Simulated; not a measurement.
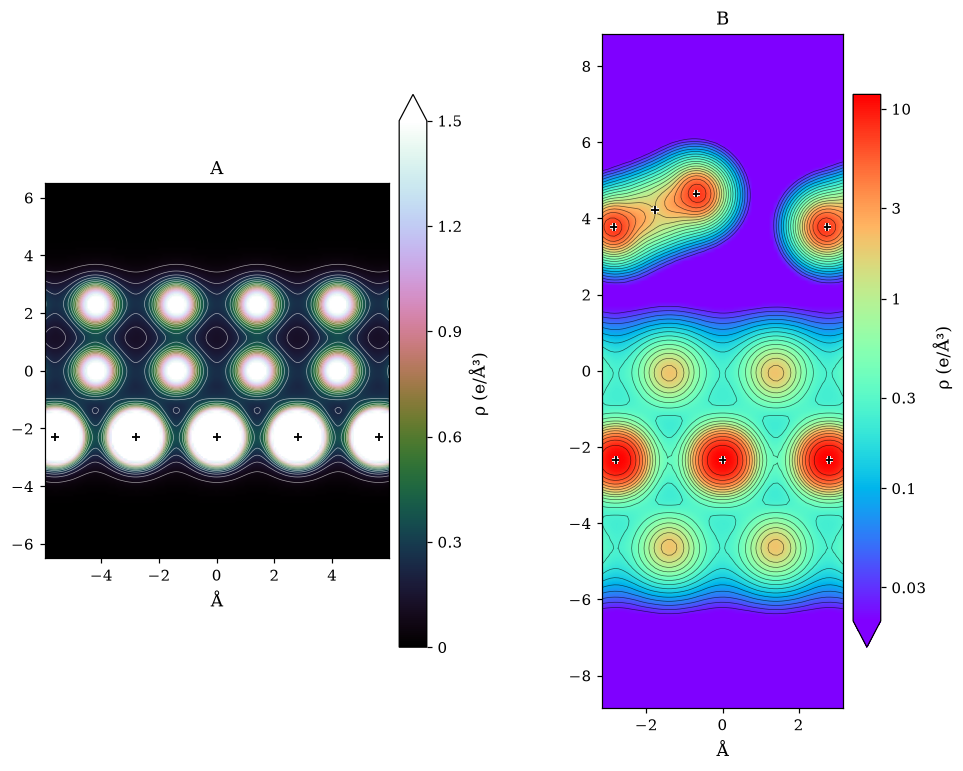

The valence pseudo-density of 2 systems, each on a plane through atoms (crosses mark nuclei in the plane).

Theory: DFT PBE, scalar-relativistic, plane waves, PAW.

System 1: Pt (slab), the (100) plane of the calculation cell, a cut from vacuum to vacuum. 

System 2: Pt₁₂CO₂ (slab), the (11̄0) plane of the calculation cell, a cut from vacuum to vacuum. 

```
CELL_PARAMETERS angstrom
5.61458 0.00000 0.00000
-2.80729 4.86237 0.00000
0.00000 0.00000 23.86139
ATOMIC_POSITIONS crystal
Pt 0.33333 0.16667 0.33527
Pt 0.33333 0.66667 0.33527
Pt 0.83333 0.16667 0.33527
Pt 0.83333 0.66667 0.33527
Pt 0.66703 0.33323 0.43167
Pt 0.66705 0.83335 0.43167
Pt 0.16699 0.33325 0.43167
Pt 0.16705 0.83331 0.43168
Pt 0.00069 0.49992 0.52808
Pt 0.00071 0.99990 0.52810
Pt 0.50076 0.49993 0.52802
Pt 0.50070 0.99990 0.52811
O 0.14802 0.33372 0.68865
C 0.34153 0.52772 0.70680
O 0.53484 0.72157 0.72502
```

Which map belongs to which system?

Panel A is system 1, Pt: the plane holds Pt. Pt–Pt (2.81 Å): ρ is about 0.35 e/Å³ halfway. Panel B is system 2, Pt₁₂CO₂: the plane holds Pt, O and C. C–O (1.17 Å): ρ at the midpoint is about 3.6 e/Å³.

Wall-clock times: PBE single point (15 atoms), 15 s; PBE relaxation (12 atoms), 22 s. They ran on 4 threads of Intel Xeon 6975P-C (Granite Rapids). The times give a sense of scale, and aren't a controlled comparison. The hosts were shared, and the program was a development build.
